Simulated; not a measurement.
System: CO₂, space group Cmce (No. 64), 6 atoms in the cell.

Space group Cmce (No. 64). a = 5.286 Å, b = 4.760 Å, c = 6.427 Å, α = 90.00°, β = 90.00°, γ = 90.00°
```json
{"atom": "C", "site": "4a", "symmetry": "2/m..", "x": "0.0000", "y": "0.0000", "z": "0.0000"}
{"atom": "O", "site": "8f", "symmetry": "m..", "x": "0.5000", "y": "0.6963", "z": "0.8929"}
```

Method: DFT, PBE, plane waves, PAW, no spin polarisation, 8×8×4 k mesh, 420 eV cutoff.

What does the calculation give for the electronic structure? The path is Γ–Y–F0|Δ0–Γ–Z–B0|G0–T–Y|Γ–S–R–Z–T.

The bands leave a gap. The gap along this path is 6.70 eV and indirect, from the valence-band top at Y to the conduction-band bottom at Γ; the smallest direct gap is 7.26 eV, at Γ. The top valence level at Y is a single band, not degenerate (spin aside). The direct gaps are 8.27 eV at Z, 7.95 eV at S and 7.26 eV at Γ. The upper group of valence states starts about 1.1 eV under the valence-band top, with a gap beneath it; it holds about 8 electrons a cell.

The atoms aren't at rest in this cell (largest force 0.8 eV/Å), so the relaxed material can differ.

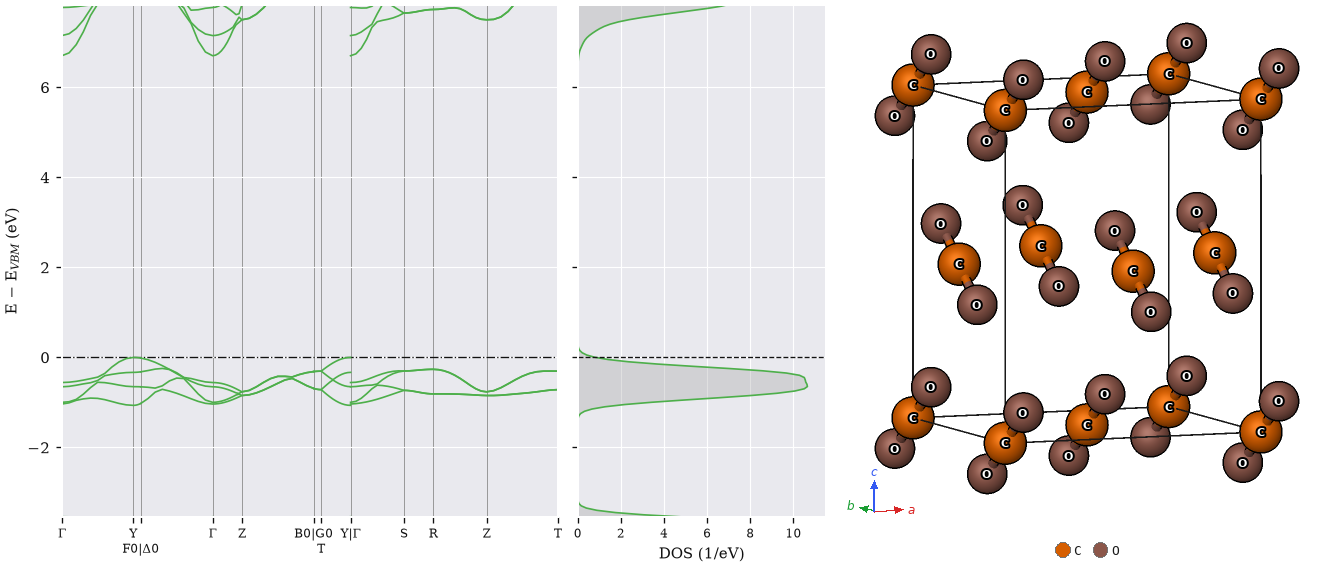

Band structure and density of states, beside the structure. Energies are counted from the top of the valence band. The curve is built from the levels of the k mesh with Gaussians 0.3 eV wide, which also blur the band edges.

The PBE band structure behind this (6 atoms in its input) took 2.4 s (wall time) on 4 threads of Arm Neoverse V1, with a peak memory of 0.39 GiB. Command: `dft run input.yaml --threads 4 --pin off --max-ram 5529MiB --backend cpu --events-out ev --progress --plain --runs-dir out`. The host was shared with other jobs. The program was a development build.
